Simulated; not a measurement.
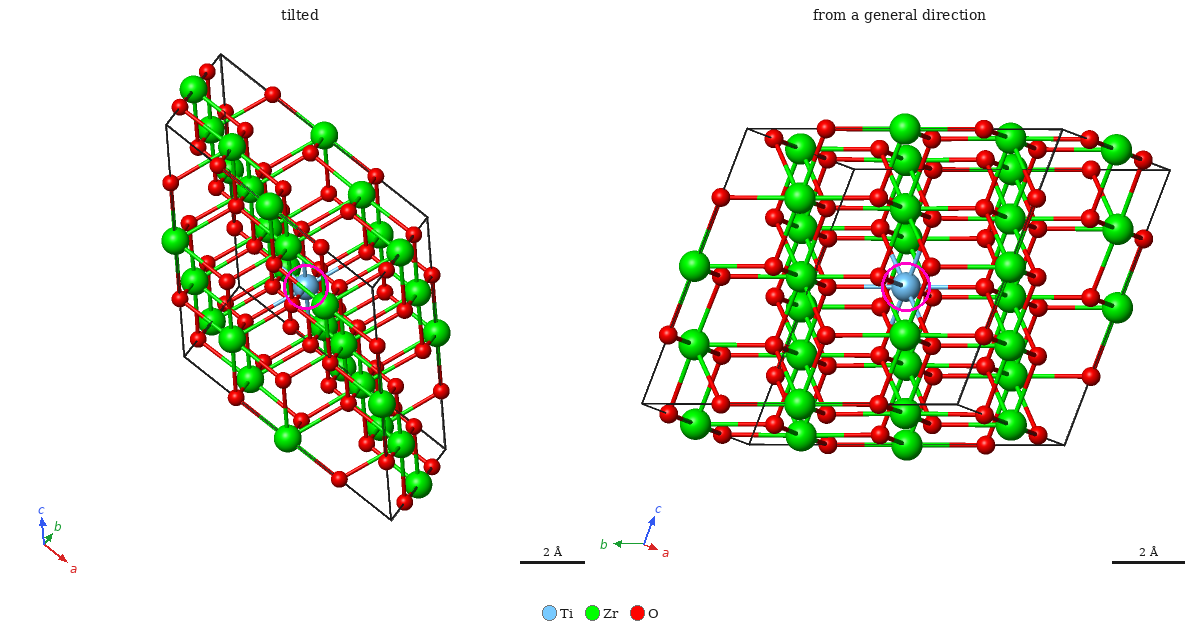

View slightly off an axis and from a general direction, drawn as a ball-and-stick model. The supercell is drawn as a box. The host is ZrO2, in a cell of 48 sites, and the cell carries a charge of -1. A ring marks the defect's site.

### Spot the defect.

Titanium on a zirconium site (a substitutional impurity). It is bonded to eight O in a cubic arrangement at about 2.2 Å. Some metal-metal contacts may not be counted.

The calculation used DFT PBE, scalar-relativistic, plane waves, PAW, with a basis cut at 420 eV, a 2×2×2 k-point grid, Gaussian smearing of 0.01 eV, collinear spins.

### Is a magnetic moment found?

Yes, a net moment of 1.0 μB per cell in this solution.

The atoms were relaxed in the host's cell with the program, DFT PBE, scalar-relativistic, plane waves, PAW.

Cost: the PBE relaxation behind this (48 atoms in its input) took 98 s of wall time on 4 threads of Arm Neoverse V1, with a peak memory of 2.4 GiB. The machine was shared, so the time is rough. The program was a development build.
